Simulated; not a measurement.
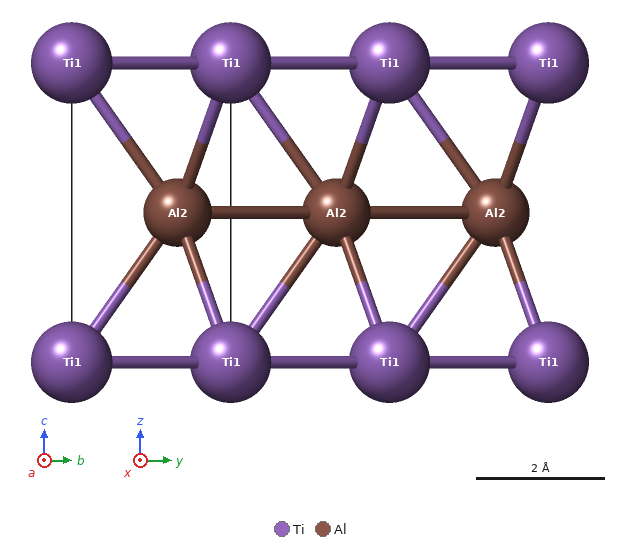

Energy scan for a crystal of TiAl (P-6m2), in which the ratio of the cell's length along z to its lengths across, counted as 1 for the reference, is changed at fixed volume (a c/a path), with the atoms kept at their fractional coordinates. x, y and z are the Cartesian axes of the input. The picture shows the reference cell. Style: ball-and-stick. Shown: the cell of the calculation, repeated 2 × 3 × 1 with one cell outlined, along the a axis.

Level of theory: DFT r2SCAN, scalar-relativistic, plane waves, PAW. (plane-wave cutoff 500 eV; k-point mesh 24 × 24 × 12; occupations gaussian; smearing width 0.15 eV; no spin polarisation). Energies (free energies at the smearing named) are counted from the cell as listed in its source, which wasn't relaxed.

```
CELL_PARAMETERS angstrom
2.86726 0.00000 0.00000
-1.43363 2.48312 0.00000
0.00000 0.00000 4.67808
ATOMIC_POSITIONS crystal
Ti 0.00000 0.00000 0.00000
Al 0.33333 0.66667 0.50000
```

### What energies does the calculation give (the relative ratio: 0.80, 0.85, 0.92, 0.96, 1.00, 1.05, 1.10, 1.20, 1.30)?

```
axial ratio over its reference value  energy change (meV/atom)
                                0.80                       199
                                0.85                       103
                                0.92                        23
                                0.96                         3
                                1.00                         0
                                1.05                        19
                                1.10                        65
                                1.20                       228
                                1.30                       458
```

Of the computed points the lowest is at the relative ratio 1.00, 0 meV/atom. At the ends of the scan the energy is 199 meV/atom (0.80) and 458 meV/atom (1.30). The unrelaxed reference is under a pressure of −1.1 GPa. The distortion keeps the space group P-6m2. At the relative ratio 1.30 the cell of the drawing goes a 2.867 → 2.627 Å, b 2.867 → 2.627 Å, c 4.678 → 5.572 Å.

As a plot:

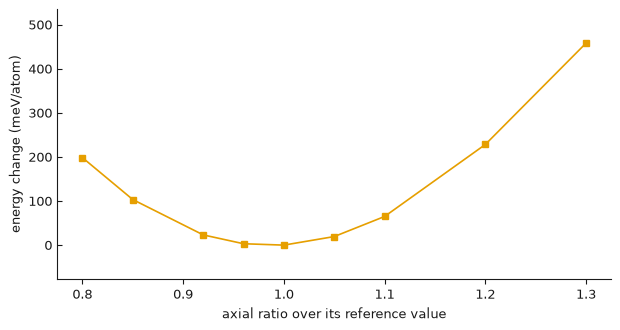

Timing: 9 of the runs behind this (r2SCAN single point; inputs of 2 atoms) took 13 to 19 s of wall time each (median 15 s), on one thread of Intel Xeon 6975P-C (Granite Rapids). Launch command: `dft run input.yaml --threads 1 --pin off --max-ram 2560MiB --backend cpu --events-out ev --progress --plain --runs-dir out`. The hosts were shared, so the times are rough. The program was a development build.
